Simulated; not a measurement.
## Field-gradient calculation of Ga

System: Ga (2 atoms in the cell).
Method: DFT, PBE, PAW with the program's default frozen-core files, scalar-relativistic, no spin polarisation.

The structure derives from an entry of the Crystallography Open Database. It belongs to a series of runs on one base structure; here: equal xy, yz and zx shear strains of +3 %, PAW files. Figures and captions count atoms from 1; the log counts them from 0 in places.

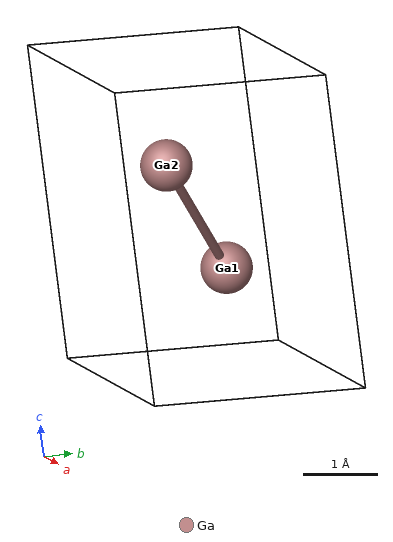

*The input geometry (ball-and-stick view of the cell of the calculation, set on other vectors, seen slightly off an axis; atoms are numbered from 1 in the order of the input).*

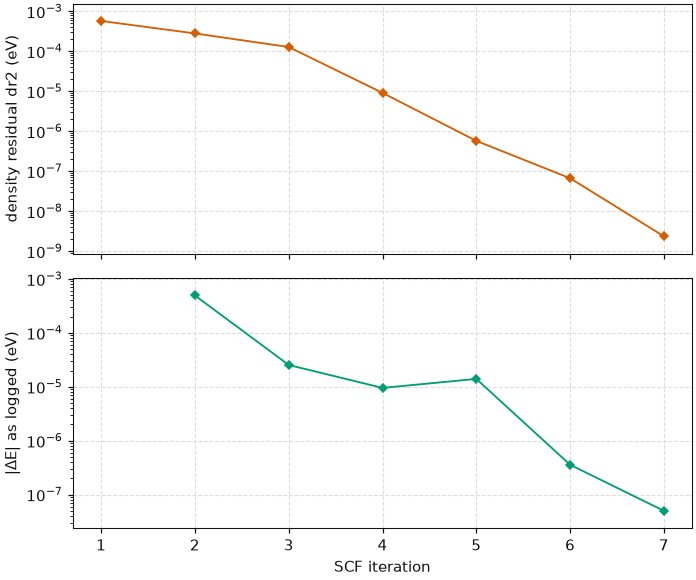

*Convergence of the self-consistent field: density residual dr2 and size of the energy change against the SCF iteration.*

The residual falls at every step.

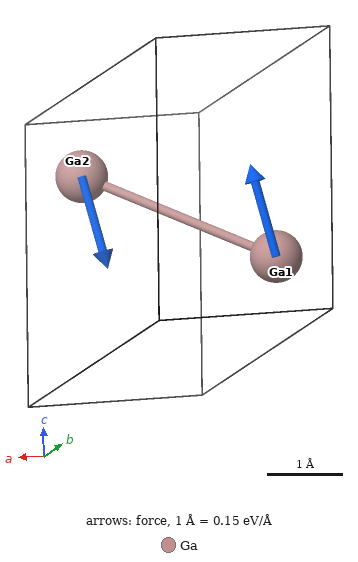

*Forces on the atoms as blue arrows (ball-and-stick view of the cell of the calculation, set on other vectors, seen at an oblique angle; atoms are numbered from 1 in the order of the input).*

The largest act on Ga1, Ga2 (0.19 eV/Å). The geometry is not a stationary point of this energy.

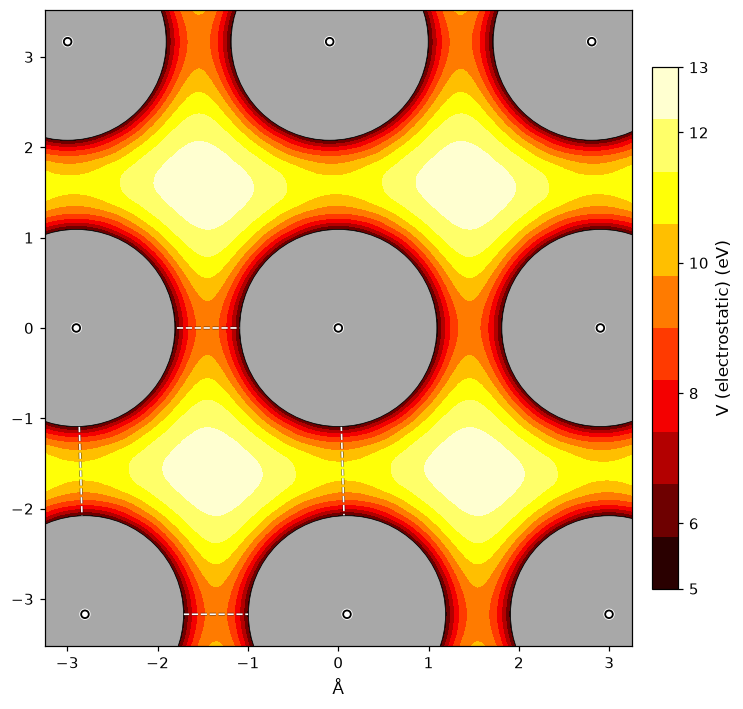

*Electrostatic potential energy of an electron on the (001) plane of the conventional cell. Circles mark the nuclei in the plane (Ga). Grey discs, where drawn, cover atomic cores.*

Outside the cores the potential energy rises away from the atoms and is highest about 1.9 Å from the nearest atoms; outside the discs it spans about 7 eV, and its zero is arbitrary. The fields are those of the smooth PAW valence density.

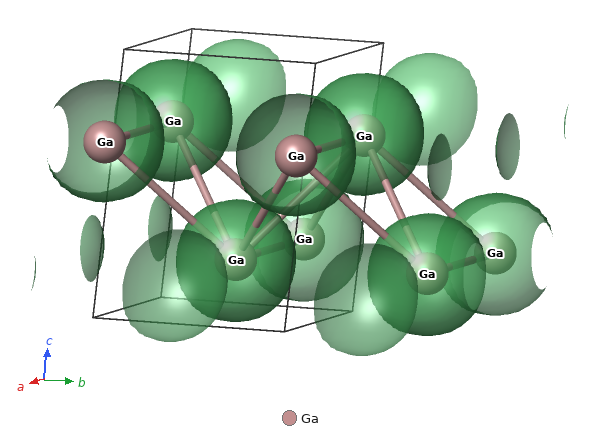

*Isosurface of the valence electron density at 0.4 e/Å³ (green), seen slightly off an axis. Sticks mark near contacts. The outline is the cell set on symmetry axes.*

At this value the density breaks into separate islands; it holds about 80 % of the electrons treated as valence (semicore included). It is pinched off along the Ga–Ga (2.64 Å), Ga–Ga (2.72 Å), Ga–Ga (2.83 Å) and Ga–Ga (2.90 Å) contacts. On the grid the lowest density along these lines, outside the cores, is 0.29 e/Å³ (Ga–Ga, 2.64 Å), 0.25 e/Å³ (Ga–Ga, 2.72 Å), 0.21 e/Å³ (Ga–Ga, 2.83 Å) and 0.19 e/Å³ (Ga–Ga, 2.90 Å).

The input that produced these results follows, with the program's output.

Input
```yaml
crystal:
  lattice:
    - [1.389025, -4.04325, -0.039225]
    - [1.510975, 4.08675, 0.082725]
    - [0.04755, 0.04755, 3.17]
  atoms:
    - { symbol: Ga, position: [0.867, 0.133, 0.25] }
    - { symbol: Ga, position: [0.133, 0.867, 0.75] }
kpoints:
  mp_grid: { grid: [12, 12, 10] }
scf:
  occupations: { method: fermi_dirac, width: 0.08 }
hamiltonian:
  xc: pbe
  pseudopotentials: { kind: paw }
output:
  forces: true
  stress: true
  eigenvalues: true
  efg: { contact_densities: true }
  write_density: true
  write_potential: true
  elf: true
  volumetric_format: npy
```

Launched with:
```bash
dft run input.yaml --threads 1 --pin off --max-ram 3072MiB --backend cpu --events-out ev --progress --plain --runs-dir out
```

The program's output
```
Engine: dft, aarch64-unknown-linux-gnu
Pseudopotentials: kind: paw
Pseudopotential: Ga, paw, valence charge 13, recommended cutoff 420 eV (normal), Ga.paw
Functional definition: PBE
  parameter kappa = 0.804
  parameter beta = 0.06672455060314922
  exchange = pbe_x(kappa = kappa, mu = beta*pi^2/3)
  correlation = pbe_c(beta = beta)
Crystal: 2 atoms, lattice volume = 37.345 Å³
Basis set: ecut = 420 eV, 729 PW (Γ), exchange–correlation on 60×60×48 points (8 copies of the dense FFT grid, shifted against one another)
Bands: 17, of which v1, the nominal top of the filled ones, is band 13 counted from 1 (12 counted from 0)
Symmetry: 2 space group operations
Space group: P-1 (ITA 2), of the structure as read, at distance tolerance 3.3e-5 Å
k-points: 724 of 1440
Non-local potential: Ga, projectors of the file, l = 0: 2, l = 1: 2, l = 2: 3, l = 3: 1
PAW form: soft (Blöchl's): semilocal exchange-correlation on the pseudo side does not see the compensation charge
PAW one-centre angular grid: Ga, 590 points (default); XC on 64 Gauss nodes
Initial density: superposition of atomic densities (neutral atoms: chi_scale 0, normalization atom), corrected by the library's trained network
Initial wavefunctions: pseudopotential atomic-orbital guess
Functional: x = pbe(κ = 0.804, μ = 0.2195149727645171), c = pbe(β = 0.06672455060314922)
SCF iter   1: F=—  HF=-7565.981052 eV  |F-HF|=—  |Δ(HF+E_count)|=         —  Δρ=1.16e-3  dr2=5.74e-4  ethr=1.77e-3  ⟨swp⟩=5.2  Hψ=56765  notcnv=0
preconditioner: auto → Kerker (q_TF=auto, 2.569 Å⁻¹)  [metal: Δε(μ)=0.008 eV  Ē_g=17.147 eV  σ=0.080 eV  W_gap=0.02  n_scr=12 (ndim 8)  ℏωp=31.0 eV  f_vac=0.000  D(μ)=0.83/eV (n_scr^D=4)]
SCF iter   2: F=—  HF=-7565.980557 eV  |F-HF|=—  |Δ(HF+E_count)|=   4.95e-4  Δρ=7.68e-4  dr2=2.80e-4  ethr=2.21e-6  ⟨swp⟩=2.0  Hψ=25977  notcnv=0
SCF iter   3: F=—  HF=-7565.980531 eV  |F-HF|=—  |Δ(HF+E_count)|=   2.54e-5  Δρ=4.48e-4  dr2=1.28e-4  ethr=1.08e-6  ⟨swp⟩=2.0  Hψ=19524  notcnv=0
SCF iter   4: F=—  HF=-7565.980541 eV  |F-HF|=—  |Δ(HF+E_count)|=   9.53e-6  Δρ=2.13e-4  dr2=9.11e-6  ethr=4.91e-7  ⟨swp⟩=3.0  Hψ=22071  notcnv=0
SCF iter   5: F=—  HF=-7565.980527 eV  |F-HF|=—  |Δ(HF+E_count)|=   1.40e-5  Δρ=4.62e-5  dr2=5.74e-7  ethr=3.50e-8  ⟨swp⟩=2.0  Hψ=21705  notcnv=0
SCF iter   6: F=—  HF=-7565.980527 eV  |F-HF|=—  |Δ(HF+E_count)|=   3.57e-7  Δρ=1.82e-5  dr2=6.67e-8  ethr=3.85e-10  ⟨swp⟩=6.0  Hψ=77436  notcnv=0
SCF iter   7: F=-7565.980527 eV  HF=-7565.980527 eV  |F-HF|=8.33e-10  |Δ(HF+E_count)|=   4.99e-8  Δρ=2.51e-6  dr2=2.35e-9  ethr=2.57e-10  ⟨swp⟩=8.0  Hψ=79595  notcnv=0
SCF 1 converged in 7 iterations: F = -7565.980527 eV  dr2 = 2.35e-9
  greatest PAW one-centre occupation: 0.994 electrons in one spin orbital (limit 2), on the Ga atom at site 1 (counted from 0), in its partial waves of l = 2
SCF converged after 7 iterations
Free energy (F): -7565.980527 eV
Harris-Foulkes:  -7565.980527 eV  (|F-HF|=8.33e-10)
Internal energy: -7565.963186 eV  (E = F + TS)
E sigma→0 (E₀):  -7565.971857 eV
Entropy (-TS):   -0.017341 eV (-8.671 meV/atom)
Fermi energy:    9.869518 eV
--- Per-component energies (eV) ---
  E_band       = -69.490088
  E_kinetic    = 230.044735
  E_local      = -3598.693465  (includes V_loc(G=0)·N_el)
  E_nonlocal   = 844.735752
  E_hartree    = 1691.635538
  E_xc         = -138.967495
  E_vxc        = -116.625045  (∫ρ·V_xc dr)
  E_paw        = -3971.617485  (= ΣΔE_a)
  E_vpaw       = -812.222246  (= ΣTr[D̂ρ^β])
  E_aug_tail   = -0.000243  (compensation charges beyond the density's cutoff)
  E_ewald      = -2623.100524
  E_smearing   = -0.017341  (= −TS)
  E_closure    = -0.000000  (closes the sum)
  Σ components = -7565.980527   (vs F -7565.980527, Δ=0.00e0)
--- Forces (eV/Å), atoms counted from 1 ---
  atom   1  Ga     0.02072652     0.19088714    -0.03151807
  atom   2  Ga    -0.02072652    -0.19088714     0.03151807
  max |Σ_I F_I| component: 0.00e0 eV/Å
--- Stress (GPa, compression-positive) ---
       -0.560782       0.013635       0.210553
        0.013635       2.732904      -0.955201
        0.210553      -0.955201       3.047461
  P = ⅓ Tr σ = 1.7399 GPa (17.399 kbar)
--- PAW observables at the nuclei: V_zz in 10²¹ V/m², potentials from the cell's mean, atoms counted from 1 ---
  atom   1  Ga V_zz =    -2.862669   η = 0.3277   by run symmetry: allowed
            electrostatic potential = -4133.148912 V   contact ρ = 187440.416544 e/Å³
  atom   2  Ga V_zz =    -2.862669   η = 0.3277   by run symmetry: allowed
            electrostatic potential = -4133.148912 V   contact ρ = 187440.416544 e/Å³
--- Band table (eV; the first three rows and the last of 724) ---
  k-point 0: bands = ["-5.3079", "-5.2853", "-5.2125", "-5.1987", "-5.0092", "-4.9927", "-4.9620", "-4.9482", "-4.9439", "-4.7861", "-1.3776", "7.5965", "8.3070", "12.7770", "16.4515", "17.6789", "18.5754"]
  k-point 1: bands = ["-5.2945", "-5.2884", "-5.2116", "-5.1828", "-5.0295", "-5.0170", "-4.9451", "-4.9396", "-4.9306", "-4.8021", "-1.2258", "7.7556", "8.3052", "11.4169", "17.8053", "18.2276", "18.7070"]
  k-point 2: bands = ["-5.3060", "-5.2377", "-5.2120", "-5.1486", "-5.0653", "-5.0491", "-4.9485", "-4.9153", "-4.9024", "-4.8433", "-0.7680", "7.6353", "8.3589", "10.0724", "17.2020", "18.2027", "18.2483"]
  k-point 723: bands = ["-5.2549", "-5.2313", "-5.1616", "-5.1608", "-5.0335", "-5.0292", "-4.9576", "-4.9548", "-4.9227", "-4.9132", "4.0374", "4.5185", "5.5898", "5.6844", "19.3681", "19.4160", "20.9747"]
```

File rho_z.tsv
```
# z_ang	rho[e/angstrom^3]
# format = dft-planar-average/11
# lattice	1.389025000	-4.043250000	-0.039225000
# lattice	1.510975000	4.086750000	0.082725000
# lattice	0.047550000	0.047550000	3.170000000
# sites	2
# site	31	1.417131850	-2.950072500	0.769494350
# site	31	1.530418150	3.041122500	2.444005650
0.000000	2.449067e-1
0.132113	2.619000e-1
0.264226	3.302577e-1
0.396339	5.102912e-1
0.528452	8.684573e-1
0.660565	1.316400e0
0.792678	1.534831e0
0.924791	1.316363e0
1.056904	8.684343e-1
1.189017	5.103244e-1
1.321130	3.303511e-1
1.453244	2.620355e-1
1.585357	2.450572e-1
1.717470	2.620355e-1
1.849583	3.303511e-1
1.981696	5.103244e-1
2.113809	8.684343e-1
2.245922	1.316363e0
2.378035	1.534831e0
2.510148	1.316400e0
2.642261	8.684573e-1
2.774374	5.102912e-1
2.906487	3.302577e-1
3.038600	2.619000e-1
```

Results in brief

| quantity | value |
| --- | --- |
| outcome | converged |
| space group (tolerance 0.01 Å) | P-1 (2) |
| electrons treated | 26 |
| free energy | −7565.9805 eV |
| Fermi energy | 9.870 eV |
| pressure | 1.74 GPa |
| field gradient V_zz (10²¹ V/m²) | Ga −2.86, Ga −2.86 |
| largest force (length of the vector) | 0.195 eV/Å |
| hardware | 1 thread of Arm Neoverse V2, 112 GiB of memory available, shared host |
| wall time | 36 s |
| peak memory | 0.62 GiB |
